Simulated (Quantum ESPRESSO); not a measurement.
**A series of single points on CaSe**

System: CaSe (F-43m, 2 atoms in the cell).
Method: Kohn-Sham DFT of a periodic cell, PBE, SSSP 1.3 efficiency PBE, no spin polarisation (Quantum ESPRESSO 7.5).

The 7 runs differ only in the geometry, by an even scaling of the cell at fixed fractional positions. The structure derives from a Materials Project entry.

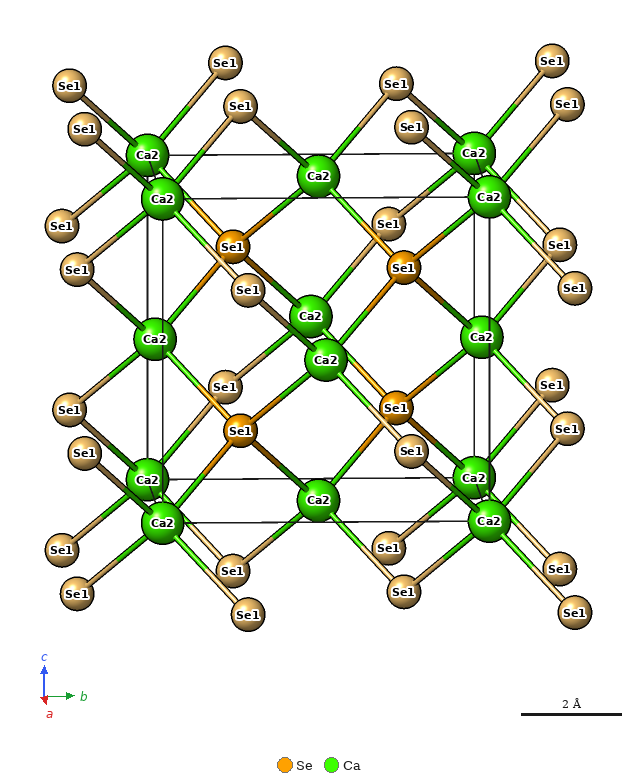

Figure 1. The structure of run 4 (ball-and-stick view of the cell 4 times as large as that of the calculation, set on its symmetry axes, seen at an oblique angle; neighbours outside the cell are drawn fainter; atoms are numbered from 1 in the order of the input). An atom can appear more than once, as a periodic image.

### Input file of run 4
```
&CONTROL
  calculation = 'scf'
  prefix = 'pwscf'
  outdir = './tmp'
  pseudo_dir = './pseudo'
  tprnfor = .true.
  tstress = .true.
  disk_io = 'low'
/
&SYSTEM
  ibrav = 0
  nat = 2
  ntyp = 2
  ecutwfc = 55
  ecutrho = 440
  nbnd = 14
  occupations = 'smearing'
  smearing = 'fd'
  degauss = 0.00367493
/
&ELECTRONS
  conv_thr = 4d-10
  electron_maxstep = 120
  mixing_beta = 0.5
/
ATOMIC_SPECIES
Se    78.9710 Se_pbe_v1.uspp.F.UPF
Ca    40.0780 Ca_pbe_v1.uspp.F.UPF
CELL_PARAMETERS angstrom
   0.0000000000    3.3000000000    3.3000000000
   3.3000000000    0.0000000000    3.3000000000
   3.3000000000    3.3000000000    0.0000000000
ATOMIC_POSITIONS crystal
Se     0.2500000000    0.2500000000    0.2500000000
Ca     0.0000000000    0.0000000000    0.0000000000
K_POINTS automatic
7 7 7 0 0 0
```

### File pp_density.in of run 4
```
&INPUTPP
  prefix = 'pwscf'
  outdir = './tmp'
  filplot = 'density.dat'
  plot_num = 0
/
&PLOT
  nfile = 1
  filepp(1) = 'density.dat'
  iflag = 3
  output_format = 6
  fileout = 'density.cube'
/
```

### File pp_potential.in of run 4
```
&INPUTPP
  prefix = 'pwscf'
  outdir = './tmp'
  filplot = 'potential.dat'
  plot_num = 11
/
&PLOT
  nfile = 1
  filepp(1) = 'potential.dat'
  iflag = 3
  output_format = 6
  fileout = 'potential.cube'
/
```

Command:
```bash
OMP_NUM_THREADS=1 pw.x -in pw.in > pw.out
OMP_NUM_THREADS=1 pp.x -in pp_density.in > pp_density.out
OMP_NUM_THREADS=1 pp.x -in pp_potential.in > pp_potential.out
```

Run 6 has the same physical settings and fractional positions; its lattice vectors (Å) are:
```
   0.000000    3.343426    3.343426
   3.343426    0.000000    3.343426
   3.343426    3.343426    0.000000
```

### Results, with one run withheld

| run | volume per atom (Å³) | free energy per atom, from the lowest run given (meV) | pressure (GPa) | gap on the mesh (eV) |
| --- | --- | --- | --- | --- |
| 1 | 33.781 | 12.12 | 2.07 | 3.33 |
| 2 | 34.500 | 4.68 | 1.25 | 3.27 |
| 3 | 35.218 | 0.76 | 0.50 | 3.21 |
| 4 | 35.937 | 0.00 | −0.17 | 3.15 |
| 5 | 36.656 | 2.11 | −0.78 | 3.09 |
| 6 | 37.374 | ? | ? | ? |
| 7 | 38.093 | 13.89 | −1.82 | 2.97 |

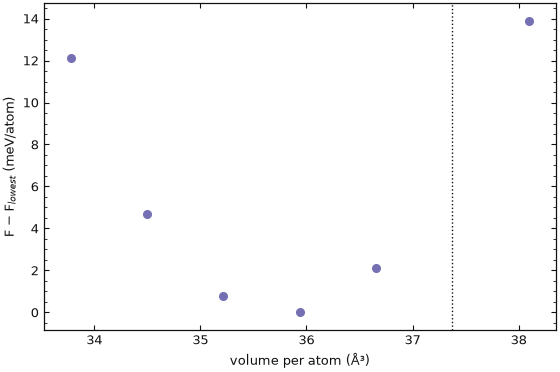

Figure 2. Free energy per atom of the runs given; the dotted line marks run 6.

Estimate the energy of run 6 from the others.

A cubic polynomial in V^(−2/3) (the Birch–Murnaghan form), fitted to the 6 runs given, misses them by under 0.01 meV per atom. With x = V^(−2/3) − 0.09232 Å⁻², it reads F = −0.058991 + 358.74 x + 9.6441e+05 x² − 3.0001e+05 x³ (meV per atom). At run 6 it gives 6.82 meV per atom, and the run itself gives 6.83. The slope of the fit gives a pressure −dF/dV of −1.32 GPa there, and the run prints −1.33 GPa. The fit has its minimum at 35.758 Å³ per atom, where V d²F/dV² gives 32.6 GPa: the bulk modulus at this level, since symmetry fixes the shape and the positions. The gap on the mesh goes, without turning, from 3.33 eV in run 1 to 2.97 eV in run 7; run 6 has 3.03 eV. These are gaps of this functional on this mesh, which can miss the band edges; they aren't the measured gap.

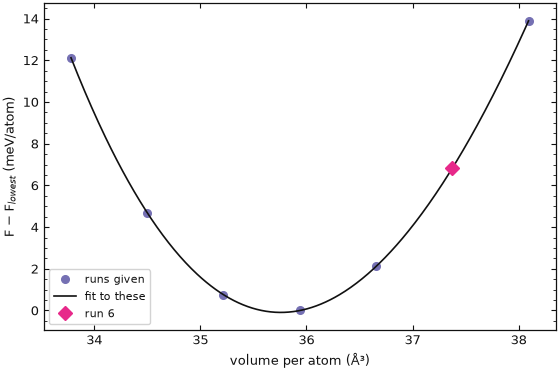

Figure 3. The fit and the withheld run.

### Some lines of the output (run 6)
```
[...]
     number of k points=    20  Fermi-Dirac smearing, width (Ry)=  0.0037
     total energy              =    -118.76181148 Ry
     total energy              =    -118.78504099 Ry
     total energy              =    -118.78676880 Ry
     total energy              =    -118.78689804 Ry
     total energy              =    -118.78692117 Ry
     total energy              =    -118.78692446 Ry
     total energy              =    -118.78692464 Ry
     total energy              =    -118.78692468 Ry
     the Fermi energy is     3.6258 ev
!    total energy              =    -118.78692468 Ry
     The total energy is F=E-TS. E is the sum of the following terms:
     Computing stress (Cartesian axis) and pressure
          total   stress  (Ry/bohr**3)                   (kbar)     P=      -13.26
```

Time and hardware: 7 timed runs behind this (PBE single point; inputs of 2 atoms) took 23 to 28 s of wall time each (median 25 s), on one thread of AMD EPYC 9R14 (Zen 4). The hosts were shared with other jobs.
